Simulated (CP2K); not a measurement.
CoPdO₂

The calculation's input:

```
&GLOBAL
  PROJECT copdo2_scf
  RUN_TYPE ENERGY_FORCE
  PRINT_LEVEL LOW
&END GLOBAL
&FORCE_EVAL
  METHOD QS
  STRESS_TENSOR ANALYTICAL
  &DFT
    BASIS_SET_FILE_NAME BASIS_MOLOPT
    BASIS_SET_FILE_NAME BASIS_MOLOPT_UZH
    POTENTIAL_FILE_NAME GTH_POTENTIALS
    UKS T
    MULTIPLICITY 4
    &MGRID
      CUTOFF 850
      REL_CUTOFF 60
      NGRIDS 4
    &END MGRID
    &QS
      METHOD GPW
      EPS_DEFAULT 1.0E-9
    &END QS
    &KPOINTS
      SCHEME MONKHORST-PACK 8 8 8
      GAMMA_CENTERED T
      SYMMETRY T
      SYMMETRY_BACKEND SPGLIB
    &END KPOINTS
    &SCF
      SCF_GUESS ATOMIC
      EPS_SCF 1.0E-6
      MAX_SCF 150
      ADDED_MOS 20 23
      CHOLESKY OFF
      EPS_EIGVAL 1.0E-7
      &DIAGONALIZATION ON
        ALGORITHM STANDARD
      &END DIAGONALIZATION
      &MIXING ON
        METHOD PULAY_MIXING
        ALPHA 0.4
        BETA 1.5
        NBUFFER 6
      &END MIXING
      &SMEAR ON
        METHOD FERMI_DIRAC
        ELECTRONIC_TEMPERATURE [K] 580.226
      &END SMEAR
    &END SCF
    &XC
      &XC_FUNCTIONAL PBE
      &END XC_FUNCTIONAL
    &END XC
    &PRINT
      &KPOINTS ON
      &END KPOINTS
      &MULLIKEN ON
      &END MULLIKEN
      &MO ON
        ENERGIES T
        OCCUPATION_NUMBERS T
        &EACH
          QS_SCF 0
        &END EACH
        ADD_LAST NUMERIC
      &END MO
      &E_DENSITY_CUBE ON
        STRIDE 2
      &END E_DENSITY_CUBE
      &V_HARTREE_CUBE ON
        STRIDE 2
      &END V_HARTREE_CUBE
      &ELF_CUBE ON
        STRIDE 2
      &END ELF_CUBE
    &END PRINT
  &END DFT
  &SUBSYS
    &CELL
      A 2.8633798147 0.0000000000 0.0000000000
      B 1.4316899073 2.4797596603 0.0000000000
      C -1.4316899073 -0.8265865534 5.9577715763
      PERIODIC XYZ
    &END CELL
    &COORD
      SCALED
      Pd  0.0000000000 0.0000000000 0.0000000000
      Co  0.5000000000 0.5000000000 0.5000000000
      O   0.1124760000 0.1124760000 0.3374280000
      O   0.8875240000 0.8875240000 0.6625720000
    &END COORD
    &KIND Pd
      BASIS_SET DZVP-MOLOPT-SR-GTH-q18
      POTENTIAL GTH-PBE-q18
    &END KIND
    &KIND Co
      BASIS_SET DZVP-MOLOPT-PBE-GTH-q17
      POTENTIAL GTH-PBE-q17
      POTENTIAL_FILE_NAME POTENTIAL_UZH
      MAGNETIZATION 2.0
    &END KIND
    &KIND O
      BASIS_SET DZVP-MOLOPT-PBE-GTH-q6
      POTENTIAL GTH-PBE-q6
      POTENTIAL_FILE_NAME POTENTIAL_UZH
    &END KIND
    &PRINT
      &ATOMIC_COORDINATES ON
      &END ATOMIC_COORDINATES
      &CELL ON
      &END CELL
    &END PRINT
  &END SUBSYS
  &PRINT
    &FORCES ON
    &END FORCES
    &STRESS_TENSOR ON
    &END STRESS_TENSOR
  &END PRINT
&END FORCE_EVAL
```

Launched as:

```sh
OMP_NUM_THREADS=1 mpirun -n 4 cp2k.psmp -i copdo2_scf.inp -o copdo2_scf.out
```

Below, planes, directions and counts refer to the conventional cell (a = 2.86 Å, b = 2.86 Å, c = 17.87 Å, α = 90.00°, β = 90.00°, γ = 120.00°).

Space group R-3m; a cell that goes back to a database of computed crystals (as listed there, or changed since), not necessarily the ambient phase; spin-polarised, but the moments vanished.

The calculation used CP2K 2026.2, Kohn-Sham DFT of a periodic cell, PBE, GTH-PBE with UZH-DZVP basis (short-range sets on d metals).

What will maps of the electron localisation function of the up spins show?

Co–O (1.92 Å): the ELF peaks at about 0.75 in the valence shell of O, 0.6 Å from its nucleus, and is about 0.10 at the midpoint.
Pd–O (2.01 Å): the ELF peaks at about 0.75 in the valence shell of O, 0.6 Å from its nucleus, and is about 0.05 at the midpoint.

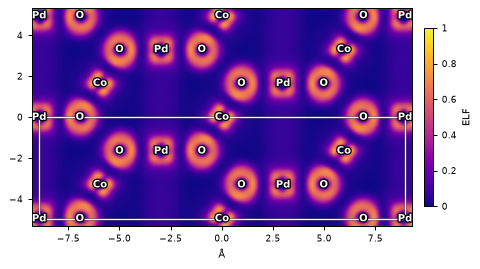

Computed electron localisation function of the up spins on the (110) plane of the conventional cell. 

Cost: the PBE single point behind this (4 atoms in its input) needed 2.2 min (wall time) on 4 MPI ranks of Arm Neoverse V1. The host was shared, so the time is rough.
